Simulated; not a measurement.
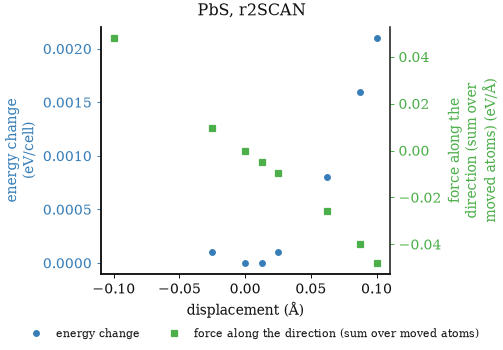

The picture above shows the energy change and force along the direction (sum over moved atoms) against displacement for PbS, space group Fm-3m (No. 225).

The given structure:
```xyz
2
Lattice="0.0000 2.9650 2.9650 2.9650 0.0000 2.9650 2.9650 2.9650 0.0000" Properties=species:S:1:pos:R:3 pbc="T T T"
Pb    0.0000    0.0000    0.0000
S     2.9650    2.9650    2.9650
```

How it was computed, with an electronic-structure code: all atoms of one element of a crystal moved along a line, all else fixed, by plane-wave density functional theory with PAW datasets, free energies less that of the undisturbed cell; scalar-relativistic. Level: r2SCAN, no spin polarisation.

wave cutoff 500 eV; k mesh 8×8×8; occupations Gaussian; smearing width 0.05 eV; k shift (0, 0, 0) (mesh steps); start as given; moved element S; direction (0.5774, 0.5774, 0.5774) (Cartesian unit vector).

The points at displacement −0.075, −0.025, 0.05 and 0.1 follow from computed ones by symmetry.

The points at displacement −0.0750 Å, −0.0500 Å, 0.0375 Å, 0.0500 Å and 0.0750 Å are left out of the plot. What values does the calculation give there?

```json
{"displacement (Å)": "-0.0750", "energy change (eV/cell)": "0.0011", "force along the direction (sum over moved atoms) (eV/Å)": "0.0324"}
{"displacement (Å)": "-0.0500", "energy change (eV/cell)": "0.0005", "force along the direction (sum over moved atoms) (eV/Å)": "0.0197"}
{"displacement (Å)": "0.0375", "energy change (eV/cell)": "0.0003", "force along the direction (sum over moved atoms) (eV/Å)": "-0.0144"}
{"displacement (Å)": "0.0500", "energy change (eV/cell)": "0.0005", "force along the direction (sum over moved atoms) (eV/Å)": "-0.0197"}
{"displacement (Å)": "0.0750", "energy change (eV/cell)": "0.0011", "force along the direction (sum over moved atoms) (eV/Å)": "-0.0324"}
```

Limits of the calculation: reference crystal is not relaxed.

Time and hardware: 8 of the runs behind this (r2SCAN single point; inputs of 2 atoms) took 5.2 to 15 s of wall time each (median 15 s), on one thread of Arm Neoverse V1. Launch command: `dft run input.yaml --threads 1 --pin off --max-ram 2560MiB --backend cpu --events-out ev --progress --plain --runs-dir out`. The hosts were shared with other jobs. The program was a development build.
